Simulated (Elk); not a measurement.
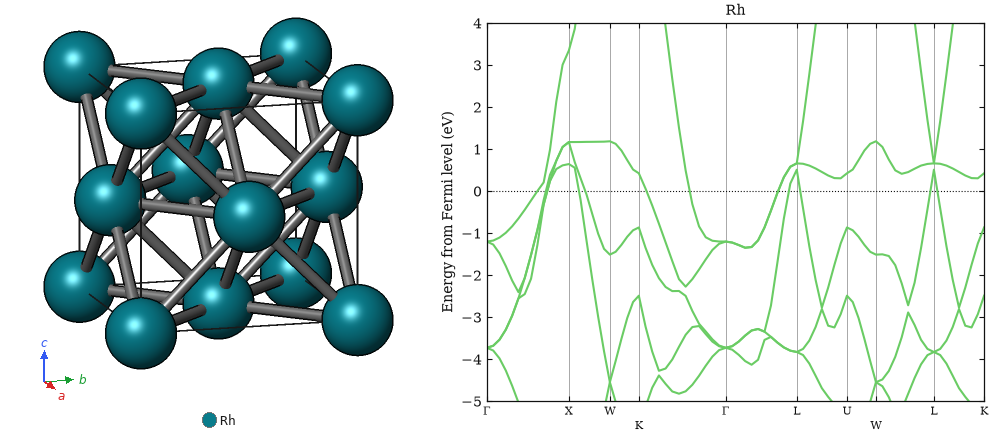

Band structure of fcc Rh, space group Fm-3m (No. 225), 1 atom in the primitive cell, volume scaled by a factor 0.9 (cubic a = 3.665 Å), beside the structure. Elk; PBEsol, all-electron APW+lo, no spin polarisation, no spin-orbit coupling, 12×12×12 k mesh, Fermi-Dirac smearing of 0.05 eV. Energies are counted from the Fermi level. The path runs straight from each named point to the next.

A metal: 4 bands cross the Fermi level along this path. Bands cross the Fermi level on Γ–X, X–W, K–Γ, Γ–L, L–U, W–L and L–K, and not on W–K and U–W. At L the nearest levels lie 3.83 eV below and 0.51 eV above the Fermi level.

Bands are joined in order of energy, so crossings between the computed points show as kinks or gaps.

Cost: the PBEsol band structure behind this needed 8.7 s of wall time on 2 threads of Arm Neoverse V2. Command: `OMP_NUM_THREADS=2 elk`. The host was shared, so the time is rough.
